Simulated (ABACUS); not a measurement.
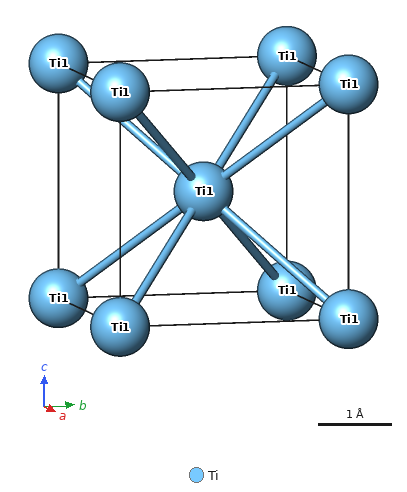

*The structure (ball-and-stick view of the cell 2 times as large as that of the calculation, set on its symmetry axes, seen slightly off an axis; atoms are numbered from 1 in the order of the input).*

Near neighbours in the crystal (not all of them lie inside the picture): Ti has 8 Ti at 2.84 Å.

**Electronic-structure run of Ti**

- system: Ti (Im-3m, 1 atom in the cell)
- method: Kohn-Sham DFT of a periodic cell, TPSS, SG15 ONCV 1.2 PBE, no spin polarisation (ABACUS 3.10.1)

The structure derives from an entry of the Crystallography Open Database. It belongs to a series of runs on one base structure; here: bands on the converged density.

The input
```
INPUT_PARAMETERS
suffix              Ti
calculation         nscf
basis_type          pw
pseudo_dir          ./
symmetry            -1
dft_functional      MGGA_X_TPSS+MGGA_C_TPSS
ecutwfc             97.0
pseudo_rcut         7
nspin               1
nbands              16
ks_solver           dav
smearing_method     fd
smearing_sigma      0.00367493
scf_thr             1e-08
scf_nmax            100
mixing_type         broyden
mixing_beta         0.7
mixing_tau          1
init_chg            file
pw_diag_thr         1e-07
out_band            1
kpar                4
```

File STRU
```
ATOMIC_SPECIES
Ti 47.8670 Ti_ONCV_PBE-1.2.upf

LATTICE_CONSTANT
1.8897261246

LATTICE_VECTORS
-1.6410000000 1.6410000000 1.6410000000
1.6410000000 -1.6410000000 1.6410000000
1.6410000000 1.6410000000 -1.6410000000

ATOMIC_POSITIONS
Direct

Ti
0.0
1
0.0000000000 0.0000000000 0.0000000000 1 1 1
```

File KPT
```
K_POINTS
8
Line
0.00000000 0.00000000 0.00000000 10 // G
0.50000000 -0.50000000 0.50000000 10 // H
0.00000000 0.00000000 0.50000000 10 // N
0.00000000 0.00000000 0.00000000 10 // G
0.25000000 0.25000000 0.25000000 10 // P
0.50000000 -0.50000000 0.50000000 1 // H
0.25000000 0.25000000 0.25000000 10 // P
0.00000000 0.00000000 0.50000000 1 // N
```

Run as:
```bash
OMP_NUM_THREADS=1 mpirun -np 4 abacus > log
```

Output
```
ABACUS v3.10.1

               Atomic-orbital Based Ab-initio Computation at UStc

 ------------------------------------------------------------------------------------

 READING GENERAL INFORMATION
                           global_out_dir = OUT.Ti/
                           global_in_card = INPUT
                               pseudo_dir = ./
                              orbital_dir =
                                    DSIZE = 4
                                    GSIZE = 1

 READING UNITCELL INFORMATION
                                    ntype = 1
                  lattice constant (Bohr) = 1.88973
              lattice constant (Angstrom) = 1

 READING ATOM TYPE 1
                               atom label = Ti
                      L=0, number of zeta = 1
                      L=1, number of zeta = 1
                      L=2, number of zeta = 1
             number of atom for this type = 1

                        TOTAL ATOM NUMBER = 1
DIRECT COORDINATES
    atom                   x                   y                   z     mag                  vx                  vy                  vz
taud_Ti1            0.0000000000        0.0000000000        0.0000000000  0.0000        0.0000000000        0.0000000000        0.0000000000

                          Volume (Bohr^3) = 119.284
                             Volume (A^3) = 17.676

 Lattice vectors: (Cartesian coordinate: in unit of a_0)
               -1.641              +1.641              +1.641
               +1.641              -1.641              +1.641
               +1.641              +1.641              -1.641
 Reciprocal vectors: (Cartesian coordinate: in unit of 2 pi/a_0)
                   +0           +0.304692           +0.304692
            +0.304692                  +0           +0.304692
            +0.304692           +0.304692                  +0
 The esolver type has been set to : ksdft_pw

                PAO radial cut off (Bohr) = 7

 Read in pseudopotential file is Ti_ONCV_PBE-1.2.upf
                     pseudopotential type = NC
          exchange-correlation functional = PBE
                 nonlocal core correction = 0
                        valence electrons = 12
                                     lmax = 2
                           number of zeta = 0
                     number of projectors = 6
                           L of projector = 0
                           L of projector = 0
                           L of projector = 1
                           L of projector = 1
                           L of projector = 2
                           L of projector = 2
 XC functional updated to : MGGA_X_TPSS+MGGA_C_TPSS
          exchange-correlation functional = MGGA_X_TPSS+MGGA_C_TPSS
     initial pseudo atomic orbital number = 0

 SETUP THE ELECTRONS NUMBER
            electron number of element Ti = 12
      total electron number of element Ti = 12
            AUTOSET number of electrons:  = 12
                           occupied bands = 6
                                   NBANDS = 16
                                   NLOCAL = 9

%%%%%%%%%%%%%%%%%%%%%%%%%%%%%%%%%%%%%%%%%%%%%%%%%%%%%%%%%%%%%%%%%%%%%%%%%%%%%%%%%%%%%%%%%%%%%%%%%%%%%%%%%%
 Warning: the number of valence electrons in pseudopotential > 4 for Ti: [Ar] 3d2 4s2
 Pseudopotentials with additional electrons can yield (more) accurate outcomes, but may be less efficient.
 If you're confident that your chosen pseudopotential is appropriate, you can safely ignore this warning.
%%%%%%%%%%%%%%%%%%%%%%%%%%%%%%%%%%%%%%%%%%%%%%%%%%%%%%%%%%%%%%%%%%%%%%%%%%%%%%%%%%%%%%%%%%%%%%%%%%%%%%%%%%

 SETUP THE PLANE WAVE BASIS
 energy cutoff for charge/potential (unit:Ry) = 388
            fft grid for charge/potential = [ 36, 36, 36 ]
                        fft grid division = [ 1, 1, 1 ]
        big fft grid for charge/potential = [ 36, 36, 36 ]
                                     nbxx = 46656
                                     nrxx = 46656

 SETUP PLANE WAVES FOR CHARGE/POTENTIAL
                    number of plane waves = 15587
                         number of sticks = 841

 PARALLEL PW FOR CHARGE/POTENTIAL
     PROC   COLUMNS(POT)             PW
        1            841          15587
 --------------- sum -------------------
        1            841          15587
                            number of |g| = 176
                                  max |g| = 35.0925
                                  min |g| = 0

----------- Double Check Mixing Parameters Begin ------------
mixing_type: broyden
mixing_beta: 0.7
mixing_gg0: 1
mixing_gg0_min: 0.1
mixing_ndim: 8
----------- Double Check Mixing Parameters End ------------

 SETUP K-POINTS
                                    nspin = 1
                                   nkstot = 62
K-POINTS DIRECT COORDINATES
 KPOINTS    DIRECT_X    DIRECT_Y    DIRECT_Z  WEIGHT
       1  0.00000000  0.00000000  0.00000000  1.0000
       2  0.05000000 -0.05000000  0.05000000  1.0000
       3  0.10000000 -0.10000000  0.10000000  1.0000
       4  0.15000000 -0.15000000  0.15000000  1.0000
       5  0.20000000 -0.20000000  0.20000000  1.0000
       6  0.25000000 -0.25000000  0.25000000  1.0000
       7  0.30000000 -0.30000000  0.30000000  1.0000
       8  0.35000000 -0.35000000  0.35000000  1.0000
       9  0.40000000 -0.40000000  0.40000000  1.0000
      10  0.45000000 -0.45000000  0.45000000  1.0000
      11  0.50000000 -0.50000000  0.50000000  1.0000
      12  0.45000000 -0.45000000  0.50000000  1.0000
      13  0.40000000 -0.40000000  0.50000000  1.0000
      14  0.35000000 -0.35000000  0.50000000  1.0000
      15  0.30000000 -0.30000000  0.50000000  1.0000
      16  0.25000000 -0.25000000  0.50000000  1.0000
      17  0.20000000 -0.20000000  0.50000000  1.0000
      18  0.15000000 -0.15000000  0.50000000  1.0000
      19  0.10000000 -0.10000000  0.50000000  1.0000
      20  0.05000000 -0.05000000  0.50000000  1.0000
      21  0.00000000  0.00000000  0.50000000  1.0000
      22  0.00000000  0.00000000  0.45000000  1.0000
      23  0.00000000  0.00000000  0.40000000  1.0000
      24  0.00000000  0.00000000  0.35000000  1.0000
      25  0.00000000  0.00000000  0.30000000  1.0000
      26  0.00000000  0.00000000  0.25000000  1.0000
      27  0.00000000  0.00000000  0.20000000  1.0000
      28  0.00000000  0.00000000  0.15000000  1.0000
      29  0.00000000  0.00000000  0.10000000  1.0000
      30  0.00000000  0.00000000  0.05000000  1.0000
[... 32 further k points ...]

           k-point number in this process = 16
       minimum distributed K point number = 15

[... K-POINTS CARTESIAN COORDINATES: 16 rows ...]

[... K-POINTS DIRECT COORDINATES: 16 rows ...]

 SETUP PLANE WAVES FOR WAVE FUNCTIONS
     energy cutoff for wavefunc (unit:Ry) = 97
              fft grid for wave functions = [ 36, 36, 36 ]
                    number of plane waves = 2587
                         number of sticks = 261

 PARALLEL PW FOR WAVE FUNCTIONS
     PROC   COLUMNS(POT)             PW
        1            261           2587
 --------------- sum -------------------
        1            261           2587

 SETUP NONLOCAL PSEUDOPOTENTIALS IN PLANE WAVE BASIS
 Ti non-local projectors:
 projector 1 L=0
 projector 2 L=0
 projector 3 L=1
 projector 4 L=1
 projector 5 L=2
 projector 6 L=2
      TOTAL NUMBER OF NONLOCAL PROJECTORS = 18

 Init Non-Local PseudoPotential table :
 Init Non-Local-Pseudopotential done.

                                     npwx = 1961

 -------------------------------------------
 NONSELF-CONSISTENT
 -------------------------------------------
                                 init_chg = file
 try to read charge from file
 Read in the charge density: OUT.Ti//Ti-CHARGE-DENSITY.restart
 try to read kinetic energy density from file
 Read in the kinetic energy density: OUT.Ti//Ti-TAU-DENSITY.restart

 PW ALGORITHM --------------- ION=   1  ELEC=   1--------------------------------
 k(1/62) Iter steps (avg)=20 threshold=1e-07
 k(2/62) Iter steps (avg)=22 threshold=1e-07
 k(3/62) Iter steps (avg)=15 threshold=1e-07
 k(4/62) Iter steps (avg)=11 threshold=1e-07
 k(5/62) Iter steps (avg)=11 threshold=1e-07
 k(6/62) Iter steps (avg)=20 threshold=1e-07
 k(7/62) Iter steps (avg)=22 threshold=1e-07
 k(8/62) Iter steps (avg)=16 threshold=1e-07
 k(9/62) Iter steps (avg)=14 threshold=1e-07
 k(10/62) Iter steps (avg)=11 threshold=1e-07
 k(11/62) Iter steps (avg)=11 threshold=1e-07
 k(12/62) Iter steps (avg)=11 threshold=1e-07
 k(13/62) Iter steps (avg)=11 threshold=1e-07
 k(14/62) Iter steps (avg)=14 threshold=1e-07
 k(15/62) Iter steps (avg)=15 threshold=1e-07
 k(16/62) Iter steps (avg)=15 threshold=1e-07
[... levels at 16 k points of this process ...]

 Density error is 0.00000000000
                          Error Threshold = 1.00000000000e-07
----------------------------------------------------------
     Energy           Rydberg                 eV
----------------------------------------------------------
 E_KohnSham     -115.4038509313      -1570.1499438083
 E_KS(sigma->0) -115.4036414731      -1570.1470939832
 E_Harris       -115.4038509313      -1570.1499438083
 E_band         -12.0530964427       -163.9907901648
 E_one_elec     -40.0299247737       -544.6350674342
 E_Hartree      23.3555102601        317.7680192348
 E_xc           -14.2332482875       -193.6532777594
 E_Ewald        -84.4957692137       -1149.6239181993
 E_entropy(-TS) -0.0004189164        -0.0056996503
 E_descf        0.0000000000         0.0000000000
 E_exx          0.0000000000         0.0000000000
 E_Fermi        0.9615344469         13.0823473008
----------------------------------------------------------

 charge density convergence is achieved
 final etot is -1570.1499438 eV
 EFERMI = 13.082347301 eV

 STATE ENERGY(eV) AND OCCUPATIONS    NSPIN == 1
 1/16 kpoint (Cartesian) = 0.0000 0.0000 0.0000 (1961 pws)
       1       -44.2930      0.0322581
       2       -19.9284      0.0322581
       3       -19.9284      0.0322581
       4       -19.9284      0.0322581
       5        7.07910      0.0322581
       6        14.0301    1.88925e-10
       7        14.0301    1.88925e-10
       8        14.0301    1.88925e-10
       9        15.7900    9.78331e-26
      10        15.7900    9.78331e-26
      11        30.2987        0.00000
      12        30.2987        0.00000
      13        30.2987        0.00000
      14        36.0428        0.00000
      15        36.0428        0.00000
      16        39.4758        0.00000

 2/16 kpoint (Cartesian) = 0.0000 0.030469 0.0000 (1925 pws)
       1       -44.2872      0.0322581
       2       -19.9501      0.0322581
       3       -19.9382      0.0322581
       4       -19.9382      0.0322581
       5        7.24655      0.0322581
       6        14.0132    2.65178e-10
       7        14.0132    2.65178e-10
       8        14.0928    5.39043e-11
       9        15.6416    1.90043e-24
      10        15.8444    3.29116e-26
      11        29.9143        0.00000
      12        30.4418        0.00000
      13        30.4418        0.00000
      14        34.9310        0.00000
      15        36.8722        0.00000
      16        37.8563        0.00000

 3/16 kpoint (Cartesian) = 0.0000 0.060938 0.0000 (1933 pws)
       1       -44.2707      0.0322581
       2       -20.0097      0.0322581
       3       -19.9670      0.0322581
       4       -19.9670      0.0322581
       5        7.73238      0.0322581
       6        13.9823    4.91643e-10
       7        13.9823    4.91643e-10
       8        14.2769    1.35910e-12
       9        15.2213    8.50360e-21
      10        15.9918    1.72905e-27
      11        29.1845        0.00000
      12        30.6885        0.00000
      13        30.6885        0.00000
      14        32.9104        0.00000
      15        36.4770        0.00000
      16        36.4770        0.00000

 4/16 kpoint (Cartesian) = 0.0000 0.091408 0.0000 (1934 pws)
       1       -44.2456      0.0322581
       2       -20.0927      0.0322581
       3       -20.0125      0.0322581
       4       -20.0125      0.0322581
       5        8.48548      0.0322581
       6        13.9869    4.48735e-10
       7        13.9869    4.48735e-10
       8        14.5697    3.88542e-15
       9        14.5963    2.28441e-15
      10        16.1877    3.43395e-29
      11        28.5415        0.00000
      12        30.4478        0.00000
      13        30.4478        0.00000
      14        30.9358        0.00000
      15        36.0346        0.00000
      16        36.0346        0.00000

 5/16 kpoint (Cartesian) = 0.0000 0.12188 0.0000 (1942 pws)
       1       -44.2151      0.0322581
       2       -20.1807      0.0322581
       3       -20.0708      0.0322581
       4       -20.0708      0.0322581
       5        9.41103      0.0322581
       6        13.8572    6.00481e-09
       7        14.0835    6.49735e-11
       8        14.0835    6.49735e-11
       9        14.9502    1.92510e-18
      10        16.3844    6.71636e-31
      11        28.0932        0.00000
      12        29.3414        0.00000
      13        29.3414        0.00000
      14        29.3588        0.00000
      15        36.8482        0.00000
      16        36.8482        0.00000

 6/16 kpoint (Cartesian) = 0.0000 0.15235 0.0000 (1934 pws)
       1       -44.1828      0.0322581
       2       -20.2572      0.0322581
       3       -20.1367      0.0322581
       4       -20.1367      0.0322581
       5        10.3456      0.0322581
       6        13.0952      0.0140717
       7        14.3180    5.96464e-13
       8        14.3180    5.96463e-13
       9        15.3881    3.02920e-22
      10        16.6048    8.17736e-33
      11        27.7587        0.00000
      12        27.7587        0.00000
      13        27.8221        0.00000
      14        28.3563        0.00000
      15        38.4626        0.00000
      16        38.4626        0.00000

[... levels at 10 further k points ...]

 --------------------------------------------
 !FINAL_ETOT_IS -1570.149943808330 eV
 --------------------------------------------

 Output bands in file: OUT.Ti/BANDS_1.dat
```

Standard output
```
ABACUS v3.10.1

               Atomic-orbital Based Ab-initio Computation at UStc

 dft_functional readin is: MGGA_X_TPSS+MGGA_C_TPSS
 dft_functional in pseudopot file is: PBE
 Please make sure this is what you need

%%%%%%%%%%%%%%%%%%%%%%%%%%%%%%%%%%%%%%%%%%%%%%%%%%%%%%%%%%%%%%%%%%%%%%%%%%%%%%%%%%%%%%%%%%%%%%%%%%%%%%%%%
 Warning: the number of valence electrons in pseudopotential > 4 for Ti: [Ar] 3d2 4s2
 Pseudopotentials with additional electrons can yield (more) accurate outcomes, but may be less efficient.
 If you're confident that your chosen pseudopotential is appropriate, you can safely ignore this warning.
%%%%%%%%%%%%%%%%%%%%%%%%%%%%%%%%%%%%%%%%%%%%%%%%%%%%%%%%%%%%%%%%%%%%%%%%%%%%%%%%%%%%%%%%%%%%%%%%%%%%%%%%%

 UNIFORM GRID DIM        : 36 * 36 * 36
 UNIFORM GRID DIM(BIG)   : 36 * 36 * 36
func,idMGGA_X_TPSS 202
func,idMGGA_C_TPSS 231
 ---------------------------------------------------------
 ---------------------------------------------------------
 SPIN    KPOINTS         PROCESSORS  THREADS
 1       62              4           4
 ---------------------------------------------------------
 Use plane wave basis
 ---------------------------------------------------------
 ELEMENT NATOM       XC
 Ti      1
 ---------------------------------------------------------
 Initial plane wave basis and FFT box
 ---------------------------------------------------------
 -------------------------------------------
 NONSELF-CONSISTENT :
 -------------------------------------------
 START CHARGE      : file
 ITER       ETOT/eV          EDIFF/eV         DRHO         DKIN     TIME/s
 DA1     -1.57014994e+03   0.00000000e+00   0.0000e+00   0.0000e+00  13.98
```

Results in brief

```json
{"quantity": "outcome", "value": "converged"}
{"quantity": "space group (tolerance 0.01 Å)", "value": "Im-3m (229)"}
{"quantity": "electrons treated", "value": "12"}
{"quantity": "Fermi energy of the self-consistent step", "value": "13.036 eV"}
{"quantity": "hardware", "value": "4 threads of Intel Xeon @ 3.00GHz (Skylake/Cascade Lake), 12 GiB of memory available, shared host"}
{"quantity": "wall time", "value": "14 s (CPU time 57 s)"}
{"quantity": "peak memory", "value": "0.36 GiB"}
```
